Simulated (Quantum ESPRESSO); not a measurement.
System: rocksalt KBr, space group Fm-3m (No. 225), 2 atoms in the primitive cell. The cell is scaled uniformly. Quantum ESPRESSO; r2SCAN, SG15 PBE 1.2, no spin polarisation, no spin-orbit coupling, 5×5×5 k mesh, 952 eV cutoff.

At 35.94 Å³/atom the lowest conduction level lies 4.96 eV (Γ) above the valence top at Γ.

> How does this level move from 33.78 Å³/atom to 38.09 Å³/atom?

Γ falls by 0.33 eV. A straight line against ln V has a slope of −2.8 eV at Γ.

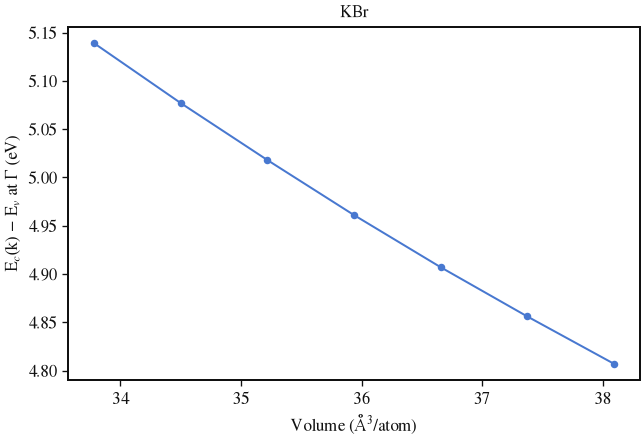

Lowest conduction level at Γ, counted from the valence-band top at Γ.

| volume | Γ (eV) |
| --- | --- |
| 33.78 Å³/atom | 5.14 |
| 34.50 Å³/atom | 5.08 |
| 35.22 Å³/atom | 5.02 |
| 35.94 Å³/atom | 4.96 |
| 36.66 Å³/atom | 4.91 |
| 37.37 Å³/atom | 4.86 |
| 38.09 Å³/atom | 4.81 |

The potentials were made for another functional. Spin-orbit coupling is left out, which matters for Br. LDA, GGA and most meta-GGA functionals understate gaps.

Time and hardware: 7 timed runs behind this (r2SCAN single point; inputs of 2 atoms) took 3.9 to 4.4 min of wall time each (median 4.3 min), on 2 MPI ranks of Arm Neoverse N1. Launch command: `OMP_NUM_THREADS=1 mpirun -n 2 pw.x -nk 2 -in pw.in > pw.out`. The hosts were shared, so the times are rough. The version of Quantum ESPRESSO was 7.5.
